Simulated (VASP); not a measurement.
# Energy of TiO along an even scaling of the cell

System: TiO (P-62m, 6 atoms in the cell).
Method: Kohn-Sham DFT of a periodic cell, PBE, VASP PAW PBE potentials, recommended, no spin polarisation (VASP 6.6.1).

The 7 runs differ only in the geometry, by an even scaling of the cell at fixed fractional positions. The structure derives from a Materials Project entry.

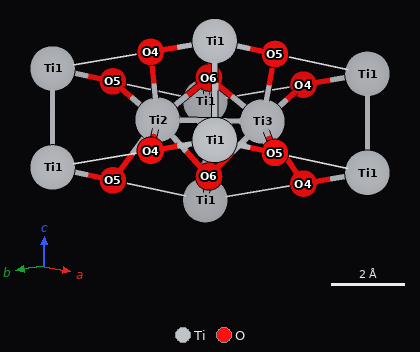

Figure 1. The structure of run 4 (ball-and-stick view of the cell of the calculation, seen at an oblique angle; atoms are numbered from 1 in the order of the input).

## INCAR of run 4
```
ALGO     = Normal         # electronic algorithm
EDIFF    = 1E-7           # SCF threshold, eV
ENCUT    = 520            # plane-wave cutoff, eV
GGA      = PE             # functional
ISIF     = 2              # what is computed and relaxed
ISMEAR   = -1             # smearing method
LASPH    = T              # aspherical terms in the spheres
LCHARG   = F              # write CHGCAR
LREAL    = F              # projectors in reciprocal space
LWAVE    = F              # write WAVECAR
NBANDS   = 36             # bands
NELM     = 80             # most SCF steps
PREC     = Accurate       # precision mode
SIGMA    = 0.05           # smearing width, eV
```

## KPOINTS of run 4
```
k-points
0
Gamma
  6 6 9
```

## POSCAR of run 4
```
TiO
1.0
    4.9890877720      0.0000000000      0.0000000000
   -2.4945438860      4.3206767523      0.0000000000
    0.0000000000      0.0000000000      2.8733134400
Ti O
3 3
Direct
    0.0000000000      0.0000000000      0.0000000000
    0.3333333333      0.6666666667      0.5000000000
    0.6666666667      0.3333333333      0.5000000000
    0.0000000000      0.3944407600      0.0000000000
    0.3944407600      0.0000000000      0.0000000000
    0.6055592400      0.6055592400      0.0000000000
```

Command:
```bash
cat potpaw_PBE.64/Ti_sv/POTCAR potpaw_PBE.64/O/POTCAR > POTCAR
mpirun -np 1 vasp_std > vasp.out
```

Run 5 has the same physical settings and fractional positions; its lattice vectors (Å) are:
```
   5.022129    0.000000    0.000000
  -2.511065    4.349291    0.000000
   0.000000    0.000000    2.892343
```

## Results, with one run withheld

| run | volume per atom (Å³) | free energy per atom, from the lowest run given (meV) | pressure (GPa) |
| --- | --- | --- | --- |
| 1 | 9.704 | 43.40 | 19.65 |
| 2 | 9.910 | 21.76 | 13.58 |
| 3 | 10.117 | 7.54 | 8.12 |
| 4 | 10.323 | 0.00 | 3.21 |
| 5 | 10.529 | ? | ? |
| 6 | 10.736 | 2.34 | −5.18 |
| 7 | 10.942 | 11.09 | −8.75 |

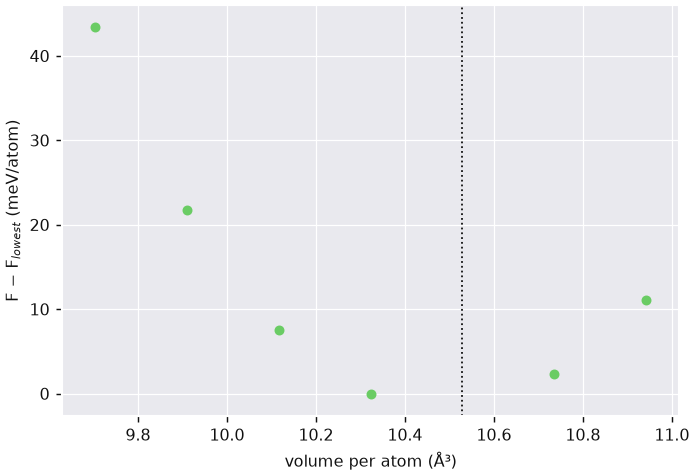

Figure 2. Free energy per atom of the runs given; the dotted line marks run 5.

What should run 5 give?

A cubic polynomial in V^(−2/3) (the Birch–Murnaghan form), fitted to the 6 runs given, misses them by at most 0.02 meV per atom. With x = V^(−2/3) − 0.21160 Å⁻², it reads F = 1.2303 + 2076.7 x + 3.7108e+05 x² + 2.9175e+05 x³ (meV per atom). At run 5 it gives −1.54 meV per atom, and the run itself gives −1.52. The slope of the fit gives a pressure −dF/dV of −0.98 GPa there, and the run prints −1.20 GPa. The two needn't agree exactly: the fit is approximate, and the printed stress carries an error of its own. The fit has its minimum at 10.482 Å³ per atom, where V d²F/dV² gives 218 GPa. Cell shape and fractional positions are held, so this is the stiffness under even scaling; the relaxed bulk modulus wasn't computed.

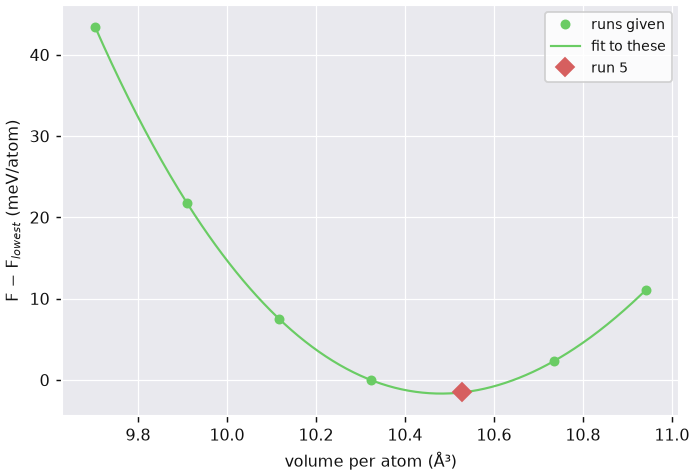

Figure 3. The fit and the withheld run.

## OSZICAR and lines of OUTCAR (run 5)
```
N       E                     dE             d eps       ncg     rms          rms(c)
DAV:   1     0.783854266982E+03    0.78385E+03   -0.27044E+04  2520   0.187E+03
DAV:   2     0.613679226934E+02   -0.72249E+03   -0.69574E+03  2548   0.565E+02
DAV:   3    -0.568092746193E+02   -0.11818E+03   -0.11598E+03  3724   0.207E+02
DAV:   4    -0.645306579208E+02   -0.77214E+01   -0.76823E+01  3700   0.518E+01
DAV:   5    -0.649356867855E+02   -0.40503E+00   -0.40485E+00  3692   0.994E+00    0.267E+01
DAV:   6    -0.542011059556E+02    0.10735E+02   -0.76943E+01  3788   0.692E+01    0.971E+00
DAV:   7    -0.543355126923E+02   -0.13441E+00   -0.15088E+01  3848   0.254E+01    0.866E+00
DAV:   8    -0.538250393608E+02    0.51047E+00   -0.53575E+00  3800   0.110E+01    0.525E+00
DAV:   9    -0.538147096435E+02    0.10330E-01   -0.55817E-01  3396   0.553E+00    0.127E+00
DAV:  10    -0.537992042427E+02    0.15505E-01   -0.13823E-01  3588   0.275E+00    0.674E-01
DAV:  11    -0.538022116858E+02   -0.30074E-02   -0.86340E-03  3396   0.666E-01    0.127E-01
DAV:  12    -0.538020697920E+02    0.14189E-03   -0.18975E-03  3344   0.258E-01    0.657E-02
DAV:  13    -0.538020970749E+02   -0.27283E-04   -0.21458E-04  3396   0.109E-01    0.103E-02
DAV:  14    -0.538020940768E+02    0.29981E-05   -0.17797E-05  3848   0.323E-02    0.968E-03
DAV:  15    -0.538020930797E+02    0.99711E-06   -0.45387E-06  3320   0.150E-02    0.279E-03
DAV:  16    -0.538020934612E+02   -0.38154E-06   -0.54589E-07  2936   0.540E-03    0.168E-03
DAV:  17    -0.538020934236E+02    0.37662E-07   -0.10020E-07  1808   0.307E-03
   1 F= -.53802093E+02 E0= -.53799341E+02  d E =-.550579E-02
[... from OUTCAR:]
  free energy    TOTEN  =       -53.80209342 eV
  energy without entropy =      -53.79658764  energy(sigma->0) =      -53.79934053
 E-fermi :  10.4296     XC(G=0): -12.3588     alpha+bet :-16.8953
  free  energy   TOTEN  =       -53.8020934236 eV
  energy  without entropy=      -53.7965876385  energy(sigma->0) =      -53.79934053
```

Wall times with 6 atoms in the input: PBE single point, 84 s; PBE equation of state (6 runs), 63 s to 1.7 min each. They ran on one MPI rank of Intel Xeon Platinum 8488C (Sapphire Rapids). This isn't a like-for-like benchmark. The hosts were shared with other jobs.
